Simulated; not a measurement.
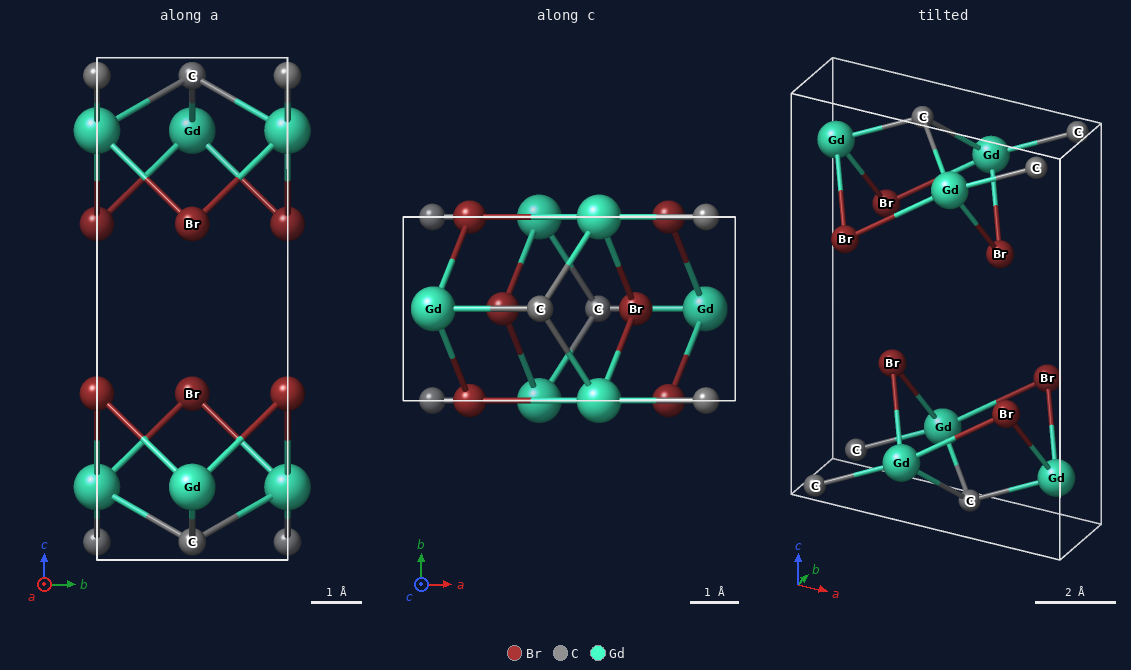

The figure gives a ball-and-stick picture of the atoms, viewed along the a axis, along the c axis and slightly off an axis. The lines enclose the conventional unit cell; boundary atoms appear with their images.

Which compound is drawn?

GdCBr. The cell holds 4 Gd, 4 C, 4 Br, counting shared atoms by their share.

State the lattice type.

Base-centred monoclinic.

Which of the 230 space groups is it?

C2/m (No. 12), with Br on 4i, C on 4i and Gd on 4i.

Describe the bonded network.

The bonds build GdCBr layers parallel to (001).

It goes back to a structure listed in the Materials Project. Earlier steps of the study, as a rule a relaxation of our own, may have changed the cell and positions, so they can lie some per cent off the listed ones. The program was used for an electronic-structure calculation on it.

Timing: the r2SCAN single point behind this (6 atoms in its input) took 19 s of wall time on 8 threads of Intel Xeon Platinum 8488C (Sapphire Rapids), with a peak memory of 1.2 GiB. The host was shared, so the time is rough. The program was a development build.
